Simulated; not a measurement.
The input:

```
crystal:
  lattice:
    - [3.74253681, 0.0, 0.0]
    - [0.0, 3.74253681, 0.0]
    - [0.0, 0.0, 8.30503971]
  atoms:
    - { symbol: Lu, position: [0.75, 0.75, 0.36724] }
    - { symbol: Lu, position: [0.25, 0.25, 0.63276] }
    - { symbol: Br, position: [0.25, 0.25, 0.1718] }
    - { symbol: Br, position: [0.75, 0.75, 0.8282] }
    - { symbol: O, position: [0.75, 0.25, 0.5] }
    - { symbol: O, position: [0.25, 0.75, 0.5] }
  symmetry: { tolerance: 0.0003 }
kpoints:
  mp_grid: { grid: [7, 7, 3], shift: [0, 0, 0] }
  band_path:
    path:
      - [0.0, 0.0, 0.0]
      - [0.0, 0.5, 0.0]
      - [0.5, 0.5, 0.0]
      - [0.0, 0.0, 0.0]
      - [0.0, 0.0, 0.5]
      - [0.0, 0.5, 0.5]
      - [0.5, 0.5, 0.5]
      - [0.0, 0.0, 0.5]
      - [0.0, 0.5, 0.0]
      - [0.0, 0.5, 0.5]
      - [0.5, 0.5, 0.0]
    npoints: 6
magnetization:
  spin_polarized: false
scf:
  occupations: { method: fermi_dirac }
  lower_state_search: "off"
  max_iter: 200
hamiltonian:
  pseudopotentials: { kind: paw }
  xc: r2scan
basis:
  ecutwfc: 500
  fft_grid_basis: typed
output:
  forces: true
  stress: true
  eigenvalues: true
  bader: true
  populations: true
  elf: true
  write_potential: true
  volumetric_format: npy
  dos:
    e_range: [-12, 8]
    de: 0.05
    projected: { site_lists: { Br: [Br], Lu: [Lu], O: [O] } }
checkpoint:
  read: saved_state
```

What does the calculation give for the electronic structure? The path is Γ–X–M–Γ–Z–R–A–Z–X–R–M.

An insulator. The gap along this path is 4.78 eV and direct: both edges lie at Γ. The top valence level at Γ is a single band, not degenerate (spin aside). The next level lies only 0.11 eV lower. The top valence band spans 0.8 eV and the lowest conduction band 1.6 eV. The direct gaps are 5.34 eV at Z, 5.96 eV at M and 6.61 eV at R.

Spin-orbit coupling is left out, which matters for Lu.

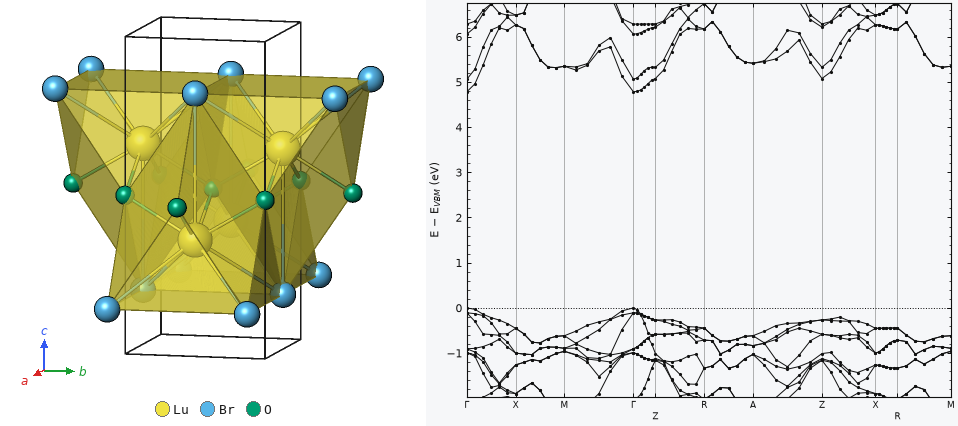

Band structure, beside the structure. Energies are counted from the top of the valence band. The path runs straight from each named point to the next. The path has few k points, so lines between them are rough.

The run behind this (6 atoms in its input) took 40 s of wall time on one thread (processor not recorded). The program was a development build.
